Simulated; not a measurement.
```yaml
crystal:
  lattice:
    - [3.99359, 0.00000, 0.00000]
    - [-1.99680, 3.45855, 0.00000]
    - [0.00000, 0.00000, 6.58611]
  atoms:
    - { symbol: As, position: [0.66667, 0.33333, 0.87402] }
    - { symbol: As, position: [0.33333, 0.66667, 0.37402] }
    - { symbol: Ga, position: [0.66667, 0.33333, 0.49998] }
    - { symbol: Ga, position: [0.33333, 0.66667, 0.99998] }
```

Space group P6₃mc; a cell that goes back to a database of computed crystals (as listed there, or changed since), not necessarily the ambient phase.

The calculation used Kohn-Sham DFT of a periodic cell, r2SCAN, spin-orbit coupling, built-in PAW.

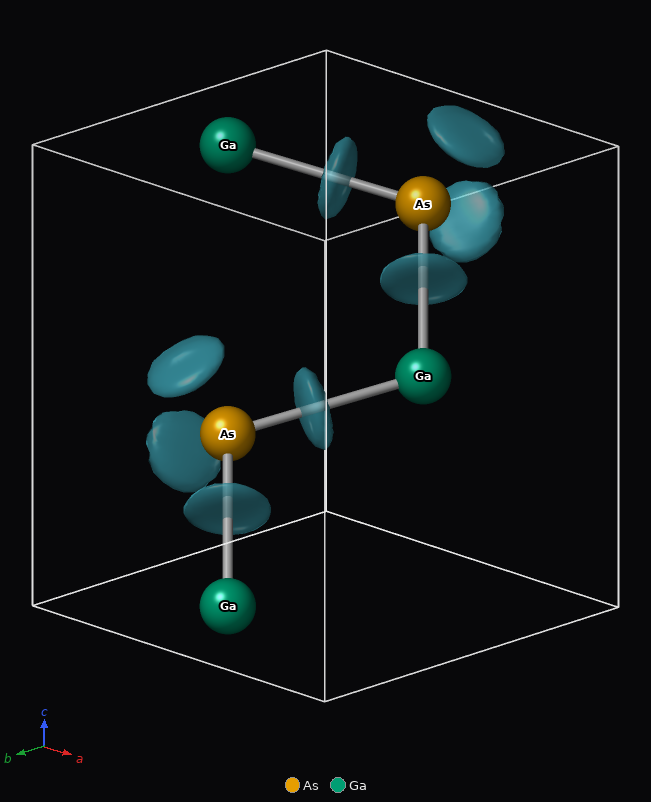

GaAs. Isosurface of the electron localisation function at 0.75 (cyan), seen at an oblique angle. Core shells and regions of very low density are left out. Sticks mark near contacts.

Question: What do the ELF domains correspond to?

Answer: The surface consists of eight regions between bonded As–Ga atoms (shared pairs), counted in one cell of 4 atoms. Regions shared between cells count once. Profiles from the grid: Ga–As (2.45 Å): the ELF peaks at about 0.80 between the atoms: localised, covalent bonding.

The r2SCAN band structure with spin-orbit coupling behind this (4 atoms in its input) took 2.6 min of wall time on 2 threads of AMD EPYC 7R43 (Zen 3). Command: `dft run input.yaml --threads 2 --pin off --max-ram 5120MiB --backend cpu --events-out ev --progress --plain --runs-dir out`. The host was shared with other jobs. The program was a development build.
